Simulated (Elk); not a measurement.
Take the following structure.

```
Te
1.0
     8.41136    0.00000    0.00000
     0.00000    4.71057    0.00000
    -0.12957    0.00000    3.93079
Te
6
Cartesian
  5.5986 0.0000 2.6533
  6.8889 2.3553 1.2775
  0.0000 0.0000 0.0000
  1.3929 2.3553 2.6533
  2.6832 0.0000 1.2775
  4.2057 2.3553 0.0000
```

**Give a crystallographic description of this input.**

The element is tellurium. The symmetry is that of C2/m (No. 12), on a base-centred monoclinic lattice. The cell holds six atoms. Counting atoms within bonding range gives coordination numbers of Te 5 to 6 (mean 5.3).

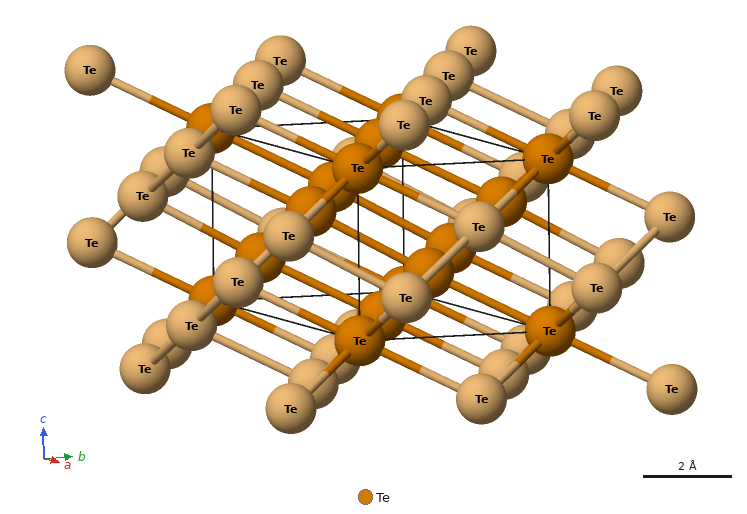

Ball-and-stick representation of a periodic structure, projected slightly off an axis. Atoms at the boundary of the conventional unit cell (the box) are drawn once for each face, edge or corner they touch. Neighbours across the faces are drawn wherever a bond reaches them, in fainter colours. Colours: tellurium orange.

Source of the structure: a structure as deposited in the Crystallography Open Database. The cell was then strained or its atoms displaced on purpose. It went into a calculation with Elk.

The Elk run behind this (3 atoms in its input) took 3.3 min on one thread of Arm Neoverse N1. The command was `OMP_NUM_THREADS=1 elk`. The host was shared with other jobs.
